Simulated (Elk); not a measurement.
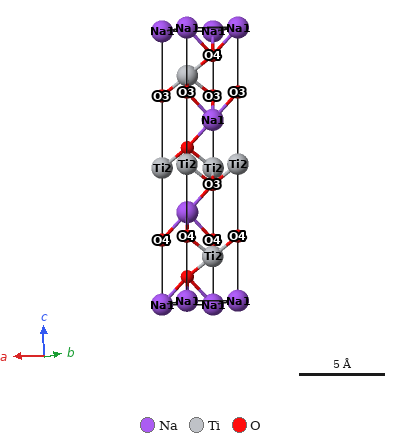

The structure as given in the input (ball-and-stick view of the cell 3 times as large as that of the calculation, set on its symmetry axes, seen at an oblique angle; atoms are numbered from 1 in the order of the input). An atom can appear more than once, as a periodic image. Near neighbours in the periodic cell (some may lie outside the picture): Na has 6 O at 2.35 Å; Ti has 6 O at 2.07 Å; O has 3 Na at 2.35 Å and 3 Ti at 2.07 Å.

# Single-point calculation, with input and output: NaTiO₂

The run: single-point calculation of NaTiO₂ (R-3m, 4 atoms in the cell). Method and program: DFT, PBE, all-electron APW+lo, Dirac cores, scalar-relativistic bands, spin-polarised (Elk 11.2.3 (patched build)).

The structure derives from a Materials Project entry. It belongs to a series of runs on one base structure; here: magnetic structure factors without spin-orbit coupling, Elk.

## Standard output
```
┌─────────────────────────────────┐
│ Elk code version 11.2.3 started │
└─────────────────────────────────┘

Info(readinput): the functional depends on the density's gradient
 twice the muffin-tin radial points are taken where nrmtscf is not given

┌──────────────────┐
│ Current task : 0 │
└──────────────────┘

Info(gndstate): no moment of its own; a second start begins; STATE.OUT holds the state before

Info(gndstate): the second start gave no lower state; one of another order, or behind a
 stronger field, isn't excluded

┌────────────────────┐
│ Current task : 195 │
└────────────────────┘

Info(sfacrho): density structure factors written to SFACRHO.OUT

 Energy window :   -1100000.000       1100000.000

┌────────────────────┐
│ Current task : 196 │
└────────────────────┘

Info(sfacmag): magnetic structure factors written to SFACMAG_j.OUT
 for magnetic components j =  1
 (this corresponds to the z-component of the magnetisation)

 Energy window :   -1100000.000       1100000.000

┌──────────────────┐
│ Elk code stopped │
└──────────────────┘
```

## INFO.OUT (set-up, first and last loops)
```
┌─────────────────────────┐
│ Elk code version 11.2.3 │
└─────────────────────────┘

All units are atomic (Hartree, Bohr, etc.)

┌─────────────────────────────────────────────────┐
│ Ground-state run starting from atomic densities │
└─────────────────────────────────────────────────┘

Lattice vectors :
   2.847045222       1.643742325       10.20271731
  -2.847045222       1.643742325       10.20271731
   0.000000000      -3.287484651       10.20271731

Reciprocal lattice vectors :
   1.103457237      0.6370813326      0.2052781665
  -1.103457237      0.6370813326      0.2052781665
 -0.2024843848E-16  -1.274162665      0.2052781665

Unit cell volume      :    286.4805935
Brillouin zone volume :   0.8658534612

Muffin-tin inner radius fraction :   0.1000000000E-01

Nuclei treated as point charges

Species : 1 (Na)
 parameters loaded from : Na.in
 name : sodium
 nuclear charge    :   -11.00000000
 electronic charge :    11.00000000
 atomic mass :    41907.78703
 muffin-tin radius :    1.880000000
 number of radial points in muffin-tin :    597
 inner part over the whole radius :   0.9673776983E-02
 number on inner part of muffin-tin    :    417
 approximate nuclear radius :   0.5574345702E-04
 number of mesh points to nuclear radius :    192
 atomic positions (lattice), magnetic fields (Cartesian) :
  1 :   0.00000000  0.00000000  0.00000000    0.00000000  0.00000000  0.00000000

Species : 2 (Ti)
 parameters loaded from : Ti.in
 name : titanium
 nuclear charge    :   -22.00000000
 electronic charge :    22.00000000
 atomic mass :    87256.20317
 muffin-tin radius :    2.050000000
 number of radial points in muffin-tin :    749
 inner part over the whole radius :   0.9614645212E-02
 number on inner part of muffin-tin    :    529
 approximate nuclear radius :   0.6805665174E-04
 number of mesh points to nuclear radius :    260
 atomic positions (lattice), magnetic fields (Cartesian) :
  1 :   0.50000000  0.50000000  0.50000000    0.00000000  0.00000000 -0.50000000

Species : 3 (O)
 parameters loaded from : O.in
 name : oxygen
 nuclear charge    :   -8.000000000
 electronic charge :    8.000000000
 atomic mass :    29165.12205
 muffin-tin radius :    1.530000000
 number of radial points in muffin-tin :    449
 inner part over the whole radius :   0.9230378597E-02
 number on inner part of muffin-tin    :    309
 approximate nuclear radius :   0.5115538663E-04
 number of mesh points to nuclear radius :    141
 atomic positions (lattice), magnetic fields (Cartesian) :
  1 :  -0.23619639 -0.23619639 -0.23619639    0.00000000  0.00000000  0.00000000
  2 :   0.23619639  0.23619639  0.23619639    0.00000000  0.00000000  0.00000000

Total number of atoms per unit cell :    4
Total muffin-tin volume :    93.92503751
 ratio of muffin-tin to unit cell volume :   0.3278582900

Spin treatment :
 spin-polarised
 global magnetic field (Cartesian) :    0.000000000       0.000000000       0.000000000
 collinear magnetisation in z-direction

Number of Bravais lattice symmetries :   12
Number of crystal symmetries         :   12
Crystal has inversion symmetry
Real symmetric eigensolver will be used

k-point grid :      9     9     9
k-point offset :    0.000000000       0.000000000       0.000000000
k-point set is reduced with full crystal symmetry group
Total number of k-points :       85

Muffin-tin radius times maximum |G+k| :    7.500000000
 using average radius
Maximum |G+k| for APW functions       :    4.291845494
Maximum (1/2)|G+k|²                   :    9.209968870
Maximum |G| for potential and density :    14.00000000
Constant for pseudocharge density :    7
 order of it for each species :   14  14  14
 order of it for pair densities of each species (exact exchange by exxq0 0: 15) :   13  14   8
Radial integration step length :    4

G-vector grid sizes :     48    48    48
Number of G-vectors :    13221

Maximum angular momentum used for
 APW functions            :    9
 outer part of muffin-tin :    7
 inner part of muffin-tin :    2

Total nuclear charge    :   -49.00000000
Total core charge       :    16.00000000
Total valence charge    :    33.00000000
Total excess charge     :    0.000000000
Total electronic charge :    49.00000000

Effective Wigner radius, rₛ :    1.117558260

Number of empty states         :     56
Total number of valence states :    146
Total number of core states    :     16

Third-order local-orbitals added for an l without core states : T
Total number of local-orbitals :     55

Exchange-correlation functional :     20     0     0
 Perdew-Burke-Ernzerhof, Phys. Rev. Lett. 77, 3865 (1996)
 gradient requirement :    1
 generalised gradient approximation (GGA)

Smearing type :    3
 Fermi-Dirac
Smearing width :   0.1102500000E-02
Effective electronic temperature (K) :    348.1419648

Mixing type :    3
 Broyden mixing, J. Phys. A: Math. Gen. 17, L317 (1984)

Kohn-Sham potential initialised from atomic data

┌──────────────────────────────┐
│ Self-consistent loop started │
└──────────────────────────────┘

┌─────────────────┐
│ Loop number : 1 │
└─────────────────┘

Energies :
 Fermi                       :     0.21627028866221
 sum of occupied eigenvalues :     -660.48185690397
 electron kinetic            :      1175.4401597659
 core electron kinetic       :      1022.8607956258
 Coulomb                     :     -2268.8937016559
 Coulomb potential           :     -1736.9191392845
 nuclear-nuclear             :     -217.01210180672
 electron-nuclear            :     -2373.1369731491
 Hartree                     :      321.25537329997
 Madelung                    :     -1400.4341320137
 xc potential                :     -98.972471931535
 xc effective B-field        :    -0.16573452933748E-01
 external B-field            :      0.0000000000000
 exchange                    :     -72.228183499019
 correlation                 :     -1.8985494940281
 electron entropic           :    -0.10061428317254E-03
 total energy                :     -1167.5803754973
 (external B-field energy excluded from total)

Charges :
 core                        :    16.00000000
 valence                     :    33.00000000
 interstitial                :    5.075754953
 muffin-tins (core leakage)
  species : 1 (Na)
   atom 1                    :    9.860825059     ( -0.3234078529E-06)
  species : 2 (Ti)
   atom 1                    :    19.12093847     ( -0.6959267242E-06)
  species : 3 (O)
   atom 1                    :    7.471240761     ( -0.6622913751E-06)
   atom 2                    :    7.471240761     ( -0.6622913751E-06)
 total in muffin-tins        :    43.92424505
 total calculated charge     :    48.99916057
 total charge                :    49.00000000
 error                       :   0.8394319064E-03

Moments :
 interstitial                :   0.2514869252
 muffin-tins
  species : 1 (Na)
   atom 1                    :   0.8147779685E-03
  species : 2 (Ti)
   atom 1                    :   0.6889367301
  species : 3 (O)
   atom 1                    :   0.7506397394E-02
   atom 2                    :   0.7506397394E-02
 total in muffin-tins        :   0.7047643029
 total moment                :   0.9562512281

┌─────────────────┐
│ Loop number : 2 │
└─────────────────┘

Energies :
 Fermi                       :     0.21602252367900
 sum of occupied eigenvalues :     -660.44608780590
 electron kinetic            :      1175.0311906691
 core electron kinetic       :      1022.6749708373
 Coulomb                     :     -2268.8865053093
 Coulomb potential           :     -1736.8727958855
 nuclear-nuclear             :     -217.01210180672
 electron-nuclear            :     -2373.1681577703
 Hartree                     :      321.29375426771
 Madelung                    :     -1400.4501073666
 xc potential                :     -98.576815299856
 xc effective B-field        :    -0.16751957663087E-01
 external B-field            :      0.0000000000000
 exchange                    :     -72.218341073737
 correlation                 :     -1.8988312768678
 electron entropic           :    -0.10426906991909E-03
 total energy                :     -1167.9725912599
 (external B-field energy excluded from total)

Charges :
 core                        :    16.00000000
 valence                     :    33.00000000
 interstitial                :    5.088977047
 muffin-tins (core leakage)
  species : 1 (Na)
   atom 1                    :    9.861684248     ( -0.3234078583E-06)
  species : 2 (Ti)
   atom 1                    :    19.13463684     ( -0.6959702006E-06)
  species : 3 (O)
   atom 1                    :    7.457350931     ( -0.6619402897E-06)
   atom 2                    :    7.457350931     ( -0.6619402897E-06)
 total in muffin-tins        :    43.91102295
 total calculated charge     :    48.99916121
 total charge                :    49.00000000
 error                       :   0.8387934060E-03

Moments :
 interstitial                :   0.2510987505
 muffin-tins
  species : 1 (Na)
   atom 1                    :   0.8026620535E-03
  species : 2 (Ti)
   atom 1                    :   0.6948089549
  species : 3 (O)
   atom 1                    :   0.7217293622E-02
   atom 2                    :   0.7217293622E-02
 total in muffin-tins        :   0.7100462042
 total moment                :   0.9611449547

RMS change in Kohn-Sham potential (target) :    1.760722532     (  0.1000000000E-05)
Absolute change in total energy (target)   :   0.3922157626     (  0.1000000000E-04)

[... loops left out ...]

┌──────────────────┐
│ Loop number : 72 │
└──────────────────┘

Energies :
 Fermi                       :     0.30903885704427
 sum of occupied eigenvalues :     -655.35676998701
 electron kinetic            :      1174.9695219647
 core electron kinetic       :      1022.6110828180
 Coulomb                     :     -2268.1647714203
 Coulomb potential           :     -1734.9628766867
 nuclear-nuclear             :     -217.01210180672
 electron-nuclear            :     -2373.5872247722
 Hartree                     :      322.43455515857
 Madelung                    :     -1400.6833330770
 xc potential                :     -95.363415264238
 xc effective B-field        :    -0.62372146261965E-09
 external B-field            :      0.0000000000000
 exchange                    :     -71.869465109961
 correlation                 :     -1.9119124511374
 electron entropic           :    -0.20500350910664E-03
 total energy                :     -1166.9768320203
 (external B-field energy excluded from total)

Charges :
 core                        :    16.00000000
 valence                     :    33.00000000
 interstitial                :    5.543811826
 muffin-tins (core leakage)
  species : 1 (Na)
   atom 1                    :    9.907190218     ( -0.3234079413E-06)
  species : 2 (Ti)
   atom 1                    :    19.61878484     ( -0.6968947570E-06)
  species : 3 (O)
   atom 1                    :    6.965106558     ( -0.6552968754E-06)
   atom 2                    :    6.965106558     ( -0.6552968754E-06)
 total in muffin-tins        :    43.45618817
 total calculated charge     :    48.99919130
 total charge                :    49.00000000
 error                       :   0.8086972058E-03

Moments :
 interstitial                :  -0.4322990397E-04
 muffin-tins
  species : 1 (Na)
   atom 1                    :  -0.1354292723E-06
  species : 2 (Ti)
   atom 1                    :  -0.1358742540E-03
  species : 3 (O)
   atom 1                    :   0.7912806569E-07
   atom 2                    :   0.7912806569E-07
 total in muffin-tins        :  -0.1358514271E-03
 total moment                :  -0.1790813311E-03

RMS change in Kohn-Sham potential (target) :   0.1595379850E-06 (  0.1000000000E-05)
Absolute change in total energy (target)   :   0.3059681148E-06 (  0.1000000000E-04)

Convergence targets achieved

┌──────────────────┐
│ Loop number : 73 │
└──────────────────┘

Energies :
 Fermi                       :     0.30903885696006
 sum of occupied eigenvalues :     -655.35676998782
 electron kinetic            :      1174.9695219704
 core electron kinetic       :      1022.6110828192
 Coulomb                     :     -2268.1647714187
 Coulomb potential           :     -1734.9628766885
 nuclear-nuclear             :     -217.01210180672
 electron-nuclear            :     -2373.5872247672
 Hartree                     :      322.43455515517
 Madelung                    :     -1400.6833330745
 xc potential                :     -95.363415268913
 xc effective B-field        :    -0.62189541017326E-09
 external B-field            :      0.0000000000000
 exchange                    :     -71.869465109980
 correlation                 :     -1.9119124511364
 electron entropic           :    -0.20500350853824E-03
 total energy                :     -1166.9768320130
 (external B-field energy excluded from total)

Charges :
 core                        :    16.00000000
 valence                     :    33.00000000
 interstitial                :    5.543811825
 muffin-tins (core leakage)
  species : 1 (Na)
   atom 1                    :    9.907190218     ( -0.3234079315E-06)
  species : 2 (Ti)
   atom 1                    :    19.61878484     ( -0.6968943485E-06)
  species : 3 (O)
   atom 1                    :    6.965106559     ( -0.6552972733E-06)
   atom 2                    :    6.965106559     ( -0.6552972733E-06)
 total in muffin-tins        :    43.45618817
 total calculated charge     :    48.99919130
 total charge                :    49.00000000
 error                       :   0.8086972061E-03

Moments :
 interstitial                :  -0.4316800125E-04
 muffin-tins
  species : 1 (Na)
   atom 1                    :  -0.1352265702E-06
  species : 2 (Ti)
   atom 1                    :  -0.1356718251E-03
  species : 3 (O)
   atom 1                    :   0.7762052515E-07
   atom 2                    :   0.7762052515E-07
 total in muffin-tins        :  -0.1356518106E-03
 total moment                :  -0.1788198119E-03

┌──────────────────────────────┐
│ Self-consistent loop stopped │
└──────────────────────────────┘

Wrote STATE.OUT
```

## File SYMCRYS.OUT
```
(translation vectors and rotation matrices are in lattice coordinates)

  12 : nsymcrys

Crystal symmetry :    1
 spatial translation :
   0.000000000       0.000000000       0.000000000
 spatial rotation :
   1   0   0
   0   1   0
   0   0   1
 global spin rotation :
   1   0   0
   0   1   0
   0   0   1

Crystal symmetry :    2
 spatial translation :
   0.000000000       0.000000000       0.000000000
 spatial rotation :
  -1   0   0
   0  -1   0
   0   0  -1
 global spin rotation :
   1   0   0
   0   1   0
   0   0   1

Crystal symmetry :    3
 spatial translation :
   0.000000000       0.000000000       0.000000000
 spatial rotation :
   0  -1   0
  -1   0   0
   0   0  -1
 global spin rotation :
   1   0   0
   0   1   0
   0   0   1

Crystal symmetry :    4
 spatial translation :
   0.000000000       0.000000000       0.000000000
 spatial rotation :
   0  -1   0
   0   0  -1
  -1   0   0
 global spin rotation :
   1   0   0
   0   1   0
   0   0   1

Crystal symmetry :    5
 spatial translation :
   0.000000000       0.000000000       0.000000000
 spatial rotation :
   0   0  -1
  -1   0   0
   0  -1   0
 global spin rotation :
   1   0   0
   0   1   0
   0   0   1

Crystal symmetry :    6
 spatial translation :
   0.000000000       0.000000000       0.000000000
 spatial rotation :
   0   0  -1
   0  -1   0
  -1   0   0
 global spin rotation :
   1   0   0
   0   1   0
   0   0   1

Crystal symmetry :    7
 spatial translation :
   0.000000000       0.000000000       0.000000000
 spatial rotation :
   0   0   1
   0   1   0
   1   0   0
 global spin rotation :
   1   0   0
   0   1   0
   0   0   1

Crystal symmetry :    8
 spatial translation :
   0.000000000       0.000000000       0.000000000
 spatial rotation :
   0   0   1
   1   0   0
   0   1   0
 global spin rotation :
   1   0   0
   0   1   0
   0   0   1

Crystal symmetry :    9
 spatial translation :
   0.000000000       0.000000000       0.000000000
 spatial rotation :
   0   1   0
   0   0   1
   1   0   0
 global spin rotation :
   1   0   0
   0   1   0
   0   0   1

Crystal symmetry :   10
 spatial translation :
   0.000000000       0.000000000       0.000000000
 spatial rotation :
   0   1   0
   1   0   0
   0   0   1
 global spin rotation :
   1   0   0
   0   1   0
   0   0   1

Crystal symmetry :   11
 spatial translation :
   0.000000000       0.000000000       0.000000000
 spatial rotation :
   1   0   0
   0   0   1
   0   1   0
 global spin rotation :
   1   0   0
   0   1   0
   0   0   1

Crystal symmetry :   12
 spatial translation :
   0.000000000       0.000000000       0.000000000
 spatial rotation :
  -1   0   0
   0   0  -1
   0  -1   0
 global spin rotation :
   1   0   0
   0   1   0
   0   0   1
```

## File EVALCORE.OUT
```
Species :    1 (Na), atom :    1
 n =  1, l =  0, k =  1 :   -37.51751487

Species :    2 (Ti), atom :    1
 n =  1, l =  0, k =  1 :   -178.4279385
 n =  2, l =  0, k =  1 :   -19.26868951
 n =  2, l =  1, k =  1 :   -16.00325562
 n =  2, l =  1, k =  2 :   -15.79118943

Species :    3 (O), atom :    1
 n =  1, l =  0, k =  1 :   -18.33591347

Species :    3 (O), atom :    2
 n =  1, l =  0, k =  1 :   -18.33591347
```

This output came from the following input.

## The input (elk.in)
```
tasks
  0
  195
  196

xctype
  20

rgkmax
  7.5

gmaxvr
  14.0

lmaxapw
  9

lmaxo
  7

lmaxi
  2

nrmtscf
  1.5

nempty
  14

epspot
  1e-06

epsengy
  1e-05

maxscl
  160

lradstp
  4

swidth
  0.0011025

hmaxvr
  7.0

reducebf
  0.5

spinpol
  .true.

sppath
  './'

avec
  2.84704522222 1.64374232544 10.20271731012
  -2.84704522222 1.64374232544 10.20271731012
  0.00000000000 -3.28748465090 10.20271731012

atoms
  3
  'Na.in'
  1
  0.000000000000 0.000000000000 0.000000000000   0.00000 0.00000 0.00000
  'Ti.in'
  1
  0.500000000000 0.500000000000 0.500000000000   0.00000 0.00000 -0.50000
  'O.in'
  2
  0.763803610000 0.763803610000 0.763803610000   0.00000 0.00000 0.00000
  0.236196390000 0.236196390000 0.236196390000   0.00000 0.00000 0.00000

ngridk
  9 9 9
```

Launched with:
```bash
OMP_NUM_THREADS=2 elk
```

## Results in brief

| quantity | value |
| --- | --- |
| outcome | converged |
| space group (tolerance 0.01 Å) | R-3m (166) |
| total energy | −1166.976832 hartree |
| Fermi energy | 0.309039 hartree |
| hardware | 2 threads of Arm Neoverse V2, 24 GiB of memory available, shared host |
| wall time | 15 min (CPU time 30 min) |
| peak memory | 0.2 GiB |

## Remarks

The electronic state found may not be the lowest one.
